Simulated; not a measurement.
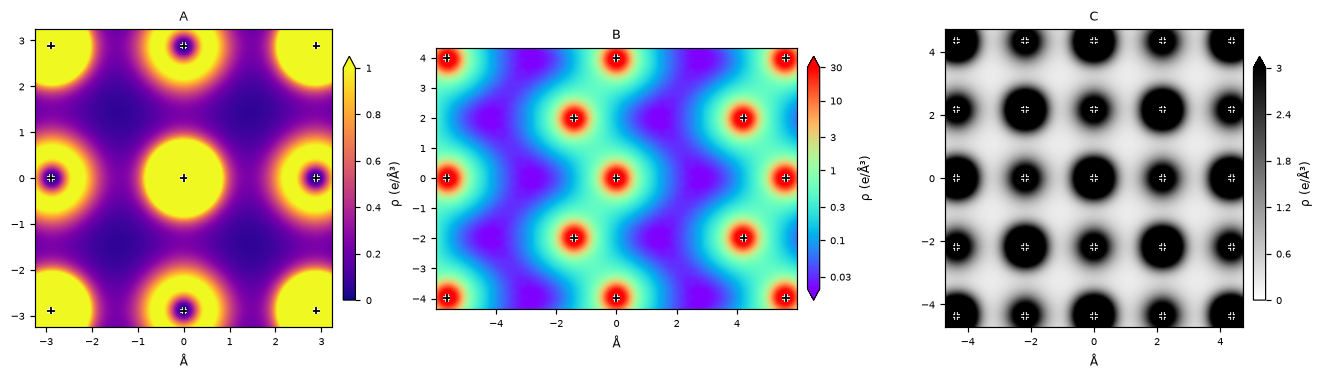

The valence pseudo-density of 3 systems, each on a plane through atoms (crosses mark nuclei in the plane).

Level of theory: DFT, PBEsol, PAW with the program's default frozen-core files, scalar-relativistic.

System 1: NbN, the (001) plane of the conventional cell. Space group Fm-3m; computed pressure about 5 GPa in this cell.

```cif
data_structure
_symmetry_space_group_name_H-M 'P 1'
_symmetry_Int_Tables_number 1
_cell_length_a 4.3595
_cell_length_b 4.3595
_cell_length_c 4.3595
_cell_angle_alpha 90.000
_cell_angle_beta 90.000
_cell_angle_gamma 90.000
_cell_volume 82.86
loop_
_atom_site_label
_atom_site_type_symbol
_atom_site_fract_x
_atom_site_fract_y
_atom_site_fract_z
_atom_site_occupancy
Nb1 Nb 0.50000 0.00000 0.00000 1
Nb2 Nb 0.00000 0.50000 0.00000 1
Nb3 Nb 0.00000 0.00000 0.50000 1
Nb4 Nb 0.50000 0.50000 0.50000 1
N1 N 0.00000 0.00000 0.00000 1
N2 N 0.50000 0.50000 0.00000 1
N3 N 0.50000 0.00000 0.50000 1
N4 N 0.00000 0.50000 0.50000 1
```

System 2: SnS, the (100) plane of the conventional cell. Space group Fm-3m.

```
Sn S
1.0
     5.78060    0.00000    0.00000
     0.00000    5.78060    0.00000
     0.00000    0.00000    5.78060
Sn S
4 4
Cartesian
  2.8903 0.0000 0.0000
  0.0000 2.8903 0.0000
  0.0000 0.0000 2.8903
  2.8903 2.8903 2.8903
  0.0000 0.0000 0.0000
  2.8903 2.8903 0.0000
  2.8903 0.0000 2.8903
  0.0000 2.8903 2.8903
```

System 3: Ge, the (110) plane of the conventional cell. Space group Fd-3m.

```xyz
8
Lattice="5.6386 0.0000 0.0000 0.0000 5.6386 0.0000 0.0000 0.0000 5.6386" Properties=species:S:1:pos:R:3 pbc="T T T"
Ge    0.0000    0.0000    0.0000
Ge    2.8193    2.8193    0.0000
Ge    2.8193    0.0000    2.8193
Ge    0.0000    2.8193    2.8193
Ge    1.4097    1.4097    1.4097
Ge    4.2290    4.2290    1.4097
Ge    4.2290    1.4097    4.2290
Ge    1.4097    4.2290    4.2290
```

Q: Which map belongs to which system?

A: Panel A is system 2, SnS: the plane holds Sn and S. Sn–S (2.89 Å): the density is about 0.25 e/Å³ at the midpoint. Panel B is system 3, Ge: the plane holds Ge. Ge–Ge (2.44 Å): the density is about 0.51 e/Å³ at the midpoint. Panel C is system 1, NbN: the plane holds Nb and N. Nb–N (2.18 Å): ρ is about 0.57 e/Å³ halfway.

Run times: 3 timed runs behind this (inputs of 2 atoms) took 2.5 to 3.8 s of wall time each, on one thread of various Arm Neoverse and Intel Xeon processors. Launch command: `dft run input.yaml --threads 1 --pin off --max-ram 3072MiB --backend cpu --events-out ev --progress --plain --runs-dir out`. The hosts were shared with other jobs. The program was a development build.
